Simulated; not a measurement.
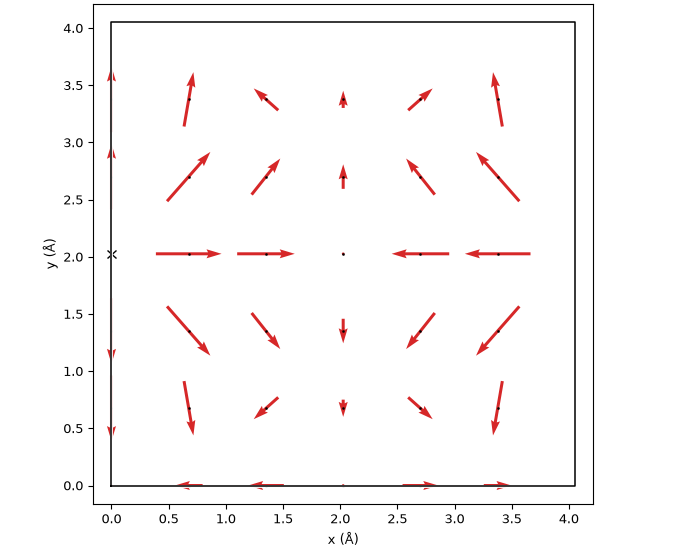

ZnSe (F-43m, No. 216; 8 atoms in the cell). Gamma surface: rigid slide across a plane, one fault a cell; the plane is (0 −1 0) of the conventional cell, and the faces at the cut hold Zn and Se. Places are given modulo a cell vector. The map is drawn in real space over the plane of the slide. Nothing is relaxed (rigid halves, spacing across the cut fixed). The grid has 6 × 6 points; 15 points were computed and 20 follow by symmetry. At 1 point there is no value (left out of the scan, as a rule where atoms come close). The band gap closes in part of the range. The calculation used DFT PBE, scalar-relativistic, plane waves, PAW. Settings: cutoff 520 eV, k-mesh 7×7×3 in the order of the run's cell vectors, gaussian smearing 0.05 eV, no spin polarisation.

In the figure: crosses at grid points without a value, dots at the grid points, arrows along the force (downhill), their lengths compressed, the outline of one cell of the plane.

Q: The arrows alone are given. Where is the energy lowest?

A: The arrows converge at (0/6, 0/6) of the cell vectors (read from the interpolated surface).

The energy map of the same scan:

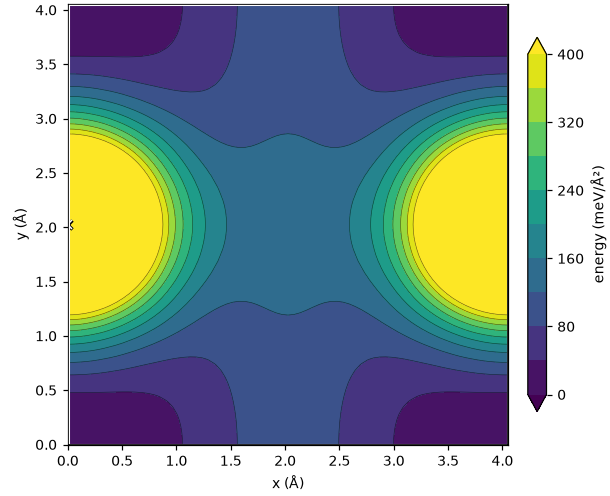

Energies are in meV/Å², from the lowest grid point; between grid points the surface is interpolated.

PAW datasets: the set soft_1.

Run time: the run behind this (8 atoms in its input) needed 18 min of wall time on 2 threads of Intel Xeon at 2.7 GHz. Launch command: `dft run input.yaml --threads 2 --pin off --max-ram 4096MiB --backend cpu --events-out ev --progress --plain --runs-dir out`. The host was shared, and the program was a development build.
